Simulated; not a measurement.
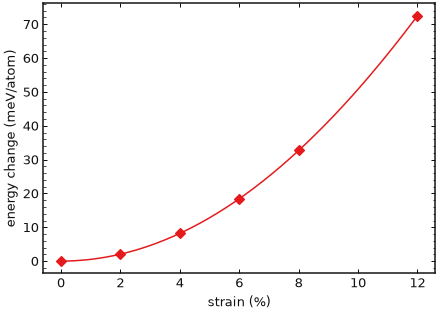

The figure shows the energy change against strain for Si₇Ge, space group P-43m (No. 215).

Starting cell:
```xyz
8
Lattice="5.4680 0.0000 0.0000 0.0000 5.4680 0.0000 0.0000 0.0000 5.4680" Properties=species:S:1:pos:R:3 pbc="T T T"
Si    1.3803    1.3803    1.3803
Si    0.0000    2.7340    2.7340
Si    2.7340    2.7340    0.0000
Si    2.7340    0.0000    2.7340
Si    4.0877    1.3803    4.0877
Si    4.0877    4.0877    1.3803
Si    1.3803    4.0877    4.0877
Ge    0.0000    0.0000    0.0000
```

Calculation: energy, stress and cell of a relaxed crystal along a series of strains, atoms and what the cell freedom names relaxed within the symmetry; stress is positive in compression; plane waves with PAW datasets, Γ-centred k mesh; energies extrapolated to zero smearing. Level: r2SCAN, no spin polarisation.

| setting | value |
| --- | --- |
| wave cutoff | 500 eV |
| k mesh | 8×8×8 |
| occupations | Gaussian |
| smearing width | 0.02 eV |
| strain kind | shear ca |
| cell freedom | cell held, c moved along a by strain times its height |

From this curve and the settings, what does the calculation give for the stress xx, c/a and stress yy at the same points?

The stress xx falls from 0.03 GPa at strain 0 % to −0.47 GPa at 12 %, and changes sign near 3 %. The c/a rises from 1.0000 at strain 0 % to 1.0072 at 12 %. The stress yy falls from 0.03 GPa at strain 0 % to −0.68 GPa at 12 %.

```csv
strain (%),stress xx (GPa),c/a,stress yy (GPa)
0,0.03,1.0000,0.03
2,0.02,1.0002,0.01
4,-0.02,1.0008,-0.03
6,-0.07,1.0018,-0.11
8,-0.16,1.0032,-0.23
12,-0.47,1.0072,-0.68
```

Note: a crossing between the sampled k points may be missed; narrow smearing for a metal.

Wall-clock times with 8 atoms in the input: r2SCAN single point, 9.8 s on 2 threads of Intel Xeon Platinum 8488C (Sapphire Rapids); r2SCAN relaxation (5 runs), 4.4 to 5.3 min each on 2 threads of Arm Neoverse V1. Launch command: `dft run input.yaml --threads 2 --pin off --max-ram 5120MiB --backend cpu --events-out ev --progress --plain --runs-dir out`. This isn't a like-for-like benchmark. The hosts were shared with other jobs. The program was a development build.
